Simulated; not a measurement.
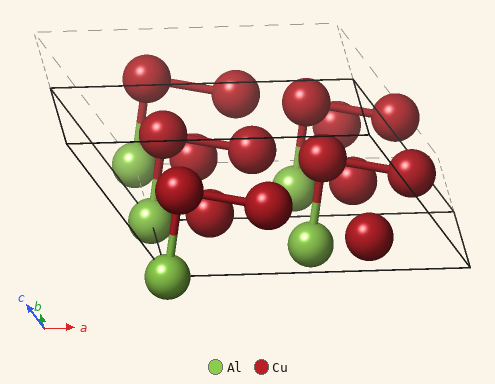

Shown here is a ball-and-stick view of the crystal, taken from a general direction. A 1×2×1 array of cells is drawn; the conventional unit cell has the solid edges. Finite groups of bonded atoms are drawn whole.

AlCu₃, space group Cm (No. 8), a = 7.06 Å, b = 4.08 Å, c = 4.08 Å, α = 90.00°, β = 125.26°, γ = 90.00°.

Results below were computed with an electronic-structure code, DFT PBEsol, scalar-relativistic, plane waves, PAW; the settings were cutoff 420 eV, k-points about 0.13 Å⁻¹ apart, Gaussian smearing of 0.15 eV, no spin polarisation.

Question: Metal or not?

Answer: A metal: bands cross the Fermi level.

Question: What is the computed pressure?

Answer: The computed pressure is 9.9 GPa (compressed: it would expand). The stress isn't hydrostatic: its largest component is 13.0 GPa in size.

Its origin is a structure listed in the Materials Project. The cell was then strained or its atoms displaced on purpose. A calculation with the program used it as input.

At this level of theory the run's own cell isn't at rest (compressed, at 10 GPa and force components up to 3.0 eV/Å), so its distances can differ from those at equilibrium, the more so the softer the solid.

Time and hardware: the PBEsol single point behind this (4 atoms in its input) took 3.7 min on one thread of Intel Xeon at 2.5 GHz (Skylake/Cascade Lake), with a peak memory of 1.1 GiB. Command: `dft run input.yaml --threads 1 --pin off --max-ram 2560MiB --backend cpu --events-out ev --progress --plain --runs-dir out`. The host was shared, and the program was a development build.
